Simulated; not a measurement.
MgO: geometry relaxation (part 1 of 2)

System: MgO (Fm-3m, 2 atoms in the cell).
Method: DFT, PBEsol, plane waves, PAW, no spin polarisation.

The structure derives from an entry of the Crystallography Open Database. Some settings of this run were made unusual or wrong on purpose. Figures and captions count atoms from 1; the log counts them from 0 in places.

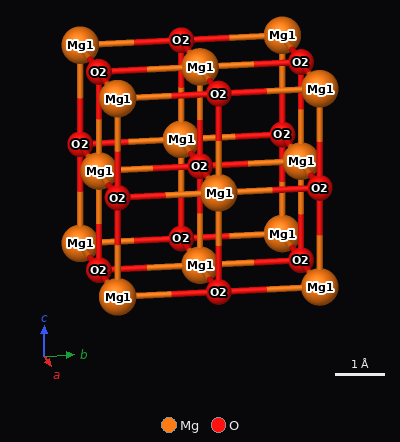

Figure 1. The input geometry (ball-and-stick view of the cell 4 times as large as that of the calculation, set on its symmetry axes, seen slightly off an axis; atoms are numbered from 1 in the order of the input). Near neighbours in the crystal (not all of them lie inside the picture): Mg has 6 O at 2.11 Å; O has 6 Mg at 2.11 Å.

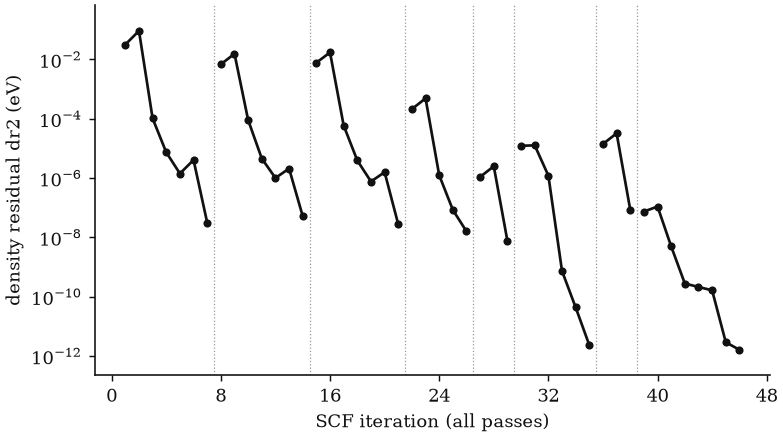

Figure 2. Convergence of the self-consistent field: density residual dr2 against the SCF iteration. The dotted lines part the SCF passes of the relaxation: geometry steps, rejected trials and re-solves on a re-selected basis. The 8 passes take 3 to 8 iterations each, 46 in all.

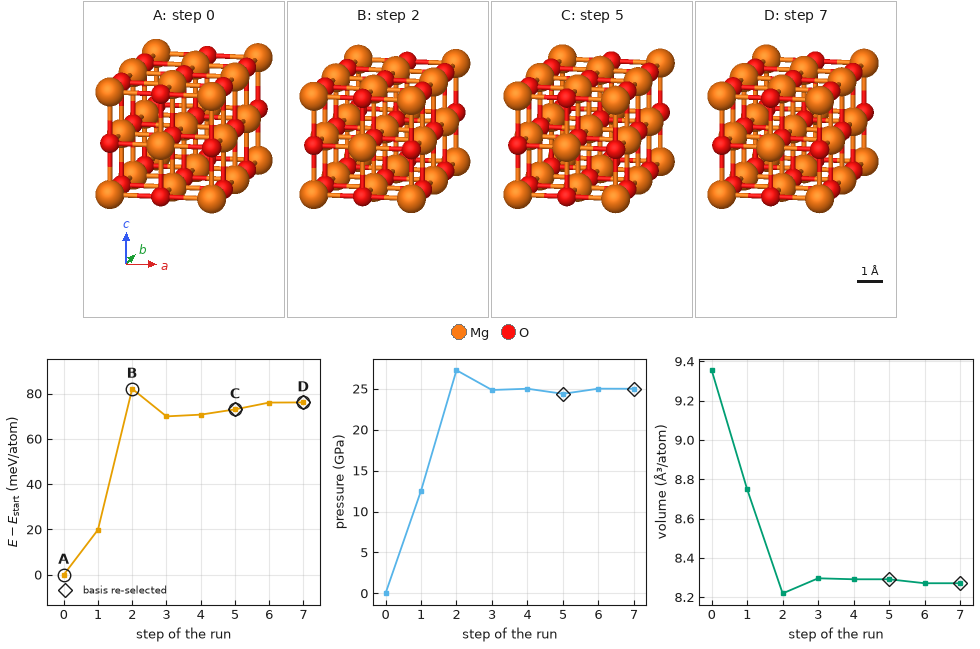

Figure 3. Frames of the relaxation (ball-and-stick view of the cell 4 times as large as that of the calculation, set on its symmetry axes, repeated 1 × 2 × 1, seen slightly off an axis) above the curves, on which the letters mark them (the first geometry is step 0 here and step 1 in the log).

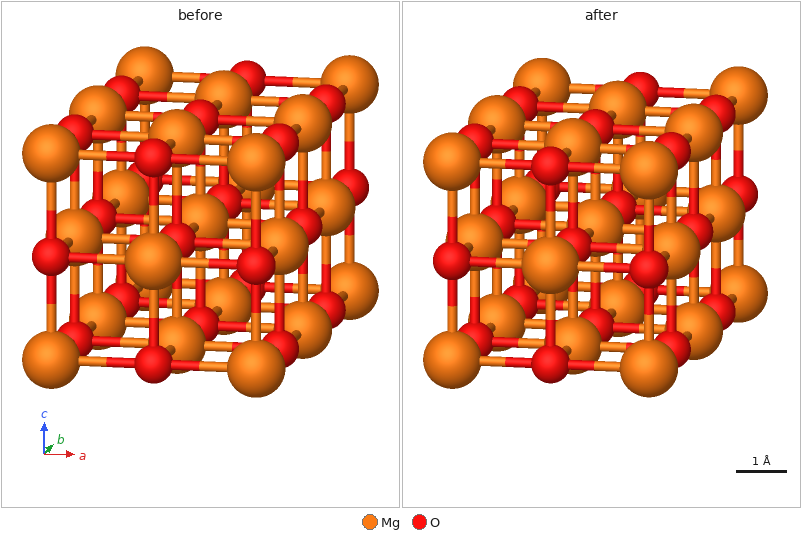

Figure 4. Before (left) and after (right) the relaxation, at one scale (ball-and-stick view of the cell 4 times as large as that of the calculation, set on its symmetry axes, repeated 1 × 2 × 1, seen slightly off an axis). Over 5 geometry steps the energy rises by 76.0 meV per atom. All forces vanish by symmetry, so only the cell relaxes. Pressure: −0.01 GPa at the start and 25.00 GPa at the end. 1 further SCF at an unchanged geometry re-selected the plane-wave basis for the new cell. The atoms keep their places relative to the cell (all moves are under 0.005 Å). Cell: a = b = c 4.214 → 4.045 Å (−4.0 %). Volume −11.6 %. Among the contacts that change: Mg1–O2 2.107 → 2.022 Å. The space group stays Fm-3m (No. 225). The energy change given includes the shifts at the re-selections in mid-walk, which come without any move. A last SCF at the same geometry on a re-selected plane-wave basis shifts the energy by +0.1 meV per atom. (Atoms are counted from 1 in the order of the input.)

The input and output of the run follow.

### The input
```yaml
crystal:
  lattice:
    - [0.0, 2.1070853429, 2.1070853429]
    - [2.1070853429, 0.0, 2.1070853429]
    - [2.1070853429, 2.1070853429, 0.0]
  atoms:
    - { symbol: Mg, position: [0.0, 0.0, 0.0] }
    - { symbol: O, position: [0.5, 0.5, 0.5] }
basis:
  ecutwfc: 420
kpoints:
  mp_grid: { grid: [10, 10, 10] }
hamiltonian:
  xc: pbesol
scf:
  occupations: { method: fixed }
  mixing: { algorithm: broyden, beta: 0.95, ndim: 1, preconditioner: none }
  max_iter: 80
output:
  forces: true
  eigenvalues: true
  stress: true
relax:
  adjacent_minimum: "off"
  f_tol: 0.001
  max_steps: 60
  cell: { stress_tol: 0.02, p_target: 25.0 }
```

Launch command:
```bash
dft run input.yaml --threads 1 --pin off --max-ram 3072MiB --backend cpu --events-out ev --progress --plain --runs-dir out
```

### Output
```
The last accepted step is kept in [file] (removed where the run ends without a failure and the disk answers)
Engine: dft, x86_64-unknown-linux-gnu
Pseudopotentials: kind: paw
Pseudopotential: Mg, paw, valence charge 10, recommended cutoff 420 eV (normal), Mg.paw
Pseudopotential: O, paw, valence charge 6, recommended cutoff 420 eV (normal), O.paw
Functional definition: PBEsol
  exchange = pbesol_x
  correlation = pbesol_c
Crystal: 2 atoms, lattice volume = 18.710 Å³
Basis set: ecut = 420 eV, 339 PW (Γ), exchange–correlation on 40×40×40 points (8 copies of the dense FFT grid, shifted against one another)
Bands: 12, of which v1, the nominal top of the filled ones, is band 8 counted from 1 (7 counted from 0)
Symmetry: 48 space group operations
Space group: Fm-3m (ITA 225), of the structure as read, at distance tolerance 2.7e-5 Å
k-points: 47 of 1000
Non-local potential: Mg, projectors of the file, l = 0: 3, l = 1: 2, l = 2: 1
Non-local potential: O, projectors of the file, l = 0: 2, l = 1: 2, l = 2: 1
PAW form: soft (Blöchl's): semilocal exchange-correlation on the pseudo side does not see the compensation charge
PAW frozen core: Mg, regenerated for the run's functional, and the local potential with it (the file was generated under x = pbe(κ = 0.804, μ = 0.2195149727645171), c = pbe(β = 0.06672455060314922))
PAW frozen core: O, regenerated for the run's functional, and the local potential with it (the file was generated under x = pbe(κ = 0.804, μ = 0.2195149727645171), c = pbe(β = 0.06672455060314922))
PAW one-centre angular grid: Mg, 110 points (default); XC on 64 Gauss nodes
PAW one-centre angular grid: O, 110 points (default); XC on 64 Gauss nodes
Initial density: superposition of atomic densities (neutral atoms: chi_scale 0, normalization atom), corrected by the library's trained network
Initial wavefunctions: pseudopotential atomic-orbital guess
Functional: x = pbesol(κ = 0.804, μ = 0.12345679012345678), c = pbesol(β = 0.046)
SCF iter   1: F=—  HF=-2475.881000 eV  |F-HF|=—  |Δ(HF+E_count)|=         —  Δρ=1.46e-2  dr2=3.16e-2  ethr=1.77e-3  ⟨swp⟩=4.6  Hψ=2941  notcnv=0  defer=84
SCF iter   2: F=—  HF=-2475.898765 eV  |F-HF|=—  |Δ(HF+E_count)|=   1.78e-2  Δρ=2.59e-2  dr2=9.20e-2  ethr=1.98e-4  ⟨swp⟩=2.0  Hψ=1226  notcnv=0  defer=90  κ⁻¹=1.0e0(r=1)
SCF iter   3: F=—  HF=-2475.871460 eV  |F-HF|=—  |Δ(HF+E_count)|=   2.73e-2  Δρ=9.29e-4  dr2=1.02e-4  ethr=1.98e-4  ⟨swp⟩=2.2  Hψ=860  notcnv=0  defer=90  κ⁻¹=1.0e0(r=1)
SCF iter   4: F=—  HF=-2475.871413 eV  |F-HF|=—  |Δ(HF+E_count)|=   4.74e-5  Δρ=3.06e-4  dr2=7.33e-6  ethr=6.36e-7  ⟨swp⟩=2.0  Hψ=1023  notcnv=0  defer=92  κ⁻¹=1.0e0(r=1)
SCF iter   5: F=—  HF=-2475.871405 eV  |F-HF|=—  |Δ(HF+E_count)|=   7.93e-6  Δρ=1.11e-4  dr2=1.41e-6  ethr=4.58e-8  ⟨swp⟩=2.0  Hψ=845  notcnv=0  defer=16  κ⁻¹=1.0e0(r=1)
SCF iter   6: F=—  HF=-2475.871406 eV  |F-HF|=—  |Δ(HF+E_count)|=   5.81e-7  Δρ=1.71e-4  dr2=4.05e-6  ethr=8.80e-9  ⟨swp⟩=2.3  Hψ=878  notcnv=0  defer=20  κ⁻¹=1.0e0(r=1)
SCF iter   7: F=-2475.871404 eV  HF=-2475.871405 eV  |F-HF|=5.35e-8  |Δ(HF+E_count)|=   1.17e-6  Δρ=1.82e-5  dr2=3.11e-8  ethr=6.25e-10  ⟨swp⟩=4.9  Hψ=2843  notcnv=0
SCF 1 converged in 7 iterations: F = -2475.871404 eV  dr2 = 3.11e-8
  greatest PAW one-centre occupation: 1.000 electrons in one spin orbital (limit 2), on the Mg atom at site 0 (counted from 0), in its partial waves of l = 0
relax step   1: F+E_penalty+E_count = -2475.87140448 eV  Δ(F+E_penalty+E_count) = +0.000e0 eV  max|allowed force component| = 1.338e-29 eV/Å  Δτ_max = 0.0000 Å  P = -0.007 GPa  Ω = 18.710 Å³  (7 SCF iters, dr2 threshold 1.00e-7 eV, accepted)
Crystal: 2 atoms, lattice volume = 17.498 Å³
Basis set: ecut = 420 eV, 331 PW (Γ), exchange–correlation on 40×40×40 points (8 copies of the dense FFT grid, shifted against one another)
Initial density: handed on by an earlier stage of this run
Initial wavefunctions: those handed on with the density
iter 1 solved again at ethr=4.25e-5 eV; its pass at ethr=3.10e-3 eV (dr2=6.80e-3 eV) is discarded
SCF iter   1: F=—  HF=-2475.833394 eV  |F-HF|=—  |Δ(HF+E_count)|=         —  Δρ=7.14e-3  dr2=6.81e-3  ethr=4.25e-5  ⟨swp⟩=1.1  Hψ=3557  notcnv=0  defer=7
SCF iter   2: F=—  HF=-2475.836419 eV  |F-HF|=—  |Δ(HF+E_count)|=   3.03e-3  Δρ=1.13e-2  dr2=1.55e-2  ethr=4.25e-5  ⟨swp⟩=2.7  Hψ=916  notcnv=0  defer=92  κ⁻¹=1.0e0(r=1)
SCF iter   3: F=—  HF=-2475.831717 eV  |F-HF|=—  |Δ(HF+E_count)|=   4.70e-3  Δρ=8.84e-4  dr2=8.98e-5  ethr=4.25e-5  ⟨swp⟩=2.2  Hψ=856  notcnv=0  defer=91  κ⁻¹=1.0e0(r=1)
SCF iter   4: F=—  HF=-2475.831674 eV  |F-HF|=—  |Δ(HF+E_count)|=   4.24e-5  Δρ=2.55e-4  dr2=4.53e-6  ethr=5.61e-7  ⟨swp⟩=2.0  Hψ=1025  notcnv=0  defer=89  κ⁻¹=1.0e0(r=1)
SCF iter   5: F=—  HF=-2475.831669 eV  |F-HF|=—  |Δ(HF+E_count)|=   5.47e-6  Δρ=1.04e-4  dr2=1.00e-6  ethr=2.83e-8  ⟨swp⟩=2.1  Hψ=876  notcnv=0  defer=84  κ⁻¹=1.0e0(r=1)
SCF iter   6: F=—  HF=-2475.831669 eV  |F-HF|=—  |Δ(HF+E_count)|=   4.96e-8  Δρ=1.28e-4  dr2=2.08e-6  ethr=6.25e-9  ⟨swp⟩=2.0  Hψ=910  notcnv=0  defer=86  κ⁻¹=1.0e0(r=1)
SCF iter   7: F=-2475.831668 eV  HF=-2475.831668 eV  |F-HF|=8.28e-8  |Δ(HF+E_count)|=   5.93e-7  Δρ=2.35e-5  dr2=5.15e-8  ethr=1.25e-9  ⟨swp⟩=5.0  Hψ=3163  notcnv=0
SCF 2 converged in 7 iterations: F = -2475.831668 eV  dr2 = 5.15e-8
relax step   2: F+E_penalty+E_count = -2475.83166822 eV  Δ(F+E_penalty+E_count) = +3.974e-2 eV  max|allowed force component| = 2.334e-30 eV/Å  Δτ_max = 0.0000 Å  P = +12.521 GPa  Ω = 17.498 Å³  energy of the carried Pulay correction = +5.150e-3 eV  (7 SCF iters, dr2 threshold 2.00e-7 eV, accepted)
Crystal: 2 atoms, lattice volume = 16.439 Å³
iter 1 solved again at ethr=4.82e-5 eV; its pass at ethr=3.10e-3 eV (dr2=7.72e-3 eV) is discarded
SCF iter   1: F=—  HF=-2475.709345 eV  |F-HF|=—  |Δ(HF+E_count)|=         —  Δρ=7.84e-3  dr2=7.74e-3  ethr=4.82e-5  ⟨swp⟩=1.0  Hψ=3543  notcnv=0  defer=6
SCF iter   2: F=—  HF=-2475.712638 eV  |F-HF|=—  |Δ(HF+E_count)|=   3.29e-3  Δρ=1.23e-2  dr2=1.72e-2  ethr=4.82e-5  ⟨swp⟩=2.6  Hψ=884  notcnv=0  defer=92  κ⁻¹=1.0e0(r=1)
SCF iter   3: F=—  HF=-2475.707286 eV  |F-HF|=—  |Δ(HF+E_count)|=   5.35e-3  Δρ=7.82e-4  dr2=5.88e-5  ethr=4.82e-5  ⟨swp⟩=2.2  Hψ=854  notcnv=0  defer=92  κ⁻¹=1.0e0(r=1)
SCF iter   4: F=—  HF=-2475.707255 eV  |F-HF|=—  |Δ(HF+E_count)|=   3.03e-5  Δρ=2.44e-4  dr2=3.89e-6  ethr=3.68e-7  ⟨swp⟩=2.0  Hψ=1020  notcnv=0  defer=89  κ⁻¹=1.0e0(r=1)
SCF iter   5: F=—  HF=-2475.707251 eV  |F-HF|=—  |Δ(HF+E_count)|=   4.83e-6  Δρ=9.28e-5  dr2=7.60e-7  ethr=2.43e-8  ⟨swp⟩=2.1  Hψ=882  notcnv=0  defer=82  κ⁻¹=1.0e0(r=1)
SCF iter   6: F=—  HF=-2475.707251 eV  |F-HF|=—  |Δ(HF+E_count)|=   9.15e-8  Δρ=1.16e-4  dr2=1.57e-6  ethr=1.25e-9  ⟨swp⟩=7.0  Hψ=3068  notcnv=0  κ⁻¹=1.0e0(r=1)
SCF iter   7: F=-2475.707250 eV  HF=-2475.707250 eV  |F-HF|=4.65e-8  |Δ(HF+E_count)|=   4.70e-7  Δρ=1.81e-5  dr2=2.73e-8  ethr=1.25e-9  ⟨swp⟩=4.0  Hψ=2662  notcnv=0
SCF 3 converged in 7 iterations: F = -2475.707250 eV  dr2 = 2.73e-8
relax step   3: F+E_penalty+E_count = -2475.70725017 eV  Δ(F+E_penalty+E_count) = +1.244e-1 eV  max|allowed force component| = 6.541e-30 eV/Å  Δτ_max = 0.0000 Å  P = +27.260 GPa  Ω = 16.439 Å³  energy of the carried Pulay correction = +9.945e-3 eV  (7 SCF iters, dr2 threshold 2.00e-7 eV, accepted)
Crystal: 2 atoms, lattice volume = 16.593 Å³
iter 1 solved again at ethr=1.39e-6 eV; its pass at ethr=3.10e-3 eV (dr2=2.23e-4 eV) is discarded
SCF iter   1: F=—  HF=-2475.731627 eV  |F-HF|=—  |Δ(HF+E_count)|=         —  Δρ=1.28e-3  dr2=2.11e-4  ethr=1.39e-6  ⟨swp⟩=2.1  Hψ=3171  notcnv=0  defer=51
SCF iter   2: F=—  HF=-2475.731725 eV  |F-HF|=—  |Δ(HF+E_count)|=   9.75e-5  Δρ=2.06e-3  dr2=4.85e-4  ethr=1.32e-6  ⟨swp⟩=2.0  Hψ=842  notcnv=0  defer=90  κ⁻¹=1.0e0(r=1)
SCF iter   3: F=—  HF=-2475.731574 eV  |F-HF|=—  |Δ(HF+E_count)|=   1.51e-4  Δρ=1.13e-4  dr2=1.24e-6  ethr=1.32e-6  ⟨swp⟩=2.0  Hψ=840  notcnv=0  defer=82  κ⁻¹=1.0e0(r=1)
SCF iter   4: F=—  HF=-2475.731571 eV  |F-HF|=—  |Δ(HF+E_count)|=   2.54e-6  Δρ=3.55e-5  dr2=8.39e-8  ethr=1.25e-9  ⟨swp⟩=5.0  Hψ=2907  notcnv=0  κ⁻¹=1.0e0(r=1)
SCF iter   5: F=-2475.731571 eV  HF=-2475.731571 eV  |F-HF|=1.69e-8  |Δ(HF+E_count)|=   1.02e-7  Δρ=1.33e-5  dr2=1.58e-8  ethr=5.25e-10  ⟨swp⟩=3.6  Hψ=2671  notcnv=0
SCF 4 converged in 5 iterations: F = -2475.731571 eV  dr2 = 1.58e-8
relax step   4: F+E_penalty+E_count = -2475.73157087 eV  Δ(F+E_penalty+E_count) = -2.432e-2 eV  max|allowed force component| = 7.560e-30 eV/Å  Δτ_max = 0.0000 Å  P = +24.843 GPa  Ω = 16.593 Å³  energy of the carried Pulay correction = +9.230e-3 eV  (5 SCF iters, dr2 threshold 2.00e-7 eV, accepted)
Crystal: 2 atoms, lattice volume = 16.583 Å³
iter 1 solved again at ethr=7.03e-9 eV; its pass at ethr=3.10e-3 eV (dr2=1.12e-6 eV) is discarded
```

The run behind this (2 atoms in its input) needed 4.8 s of wall time on one thread of Intel Xeon Platinum 8488C (Sapphire Rapids), with a peak memory of 0.32 GiB. The host was shared, so the time is rough. The program was a development build.
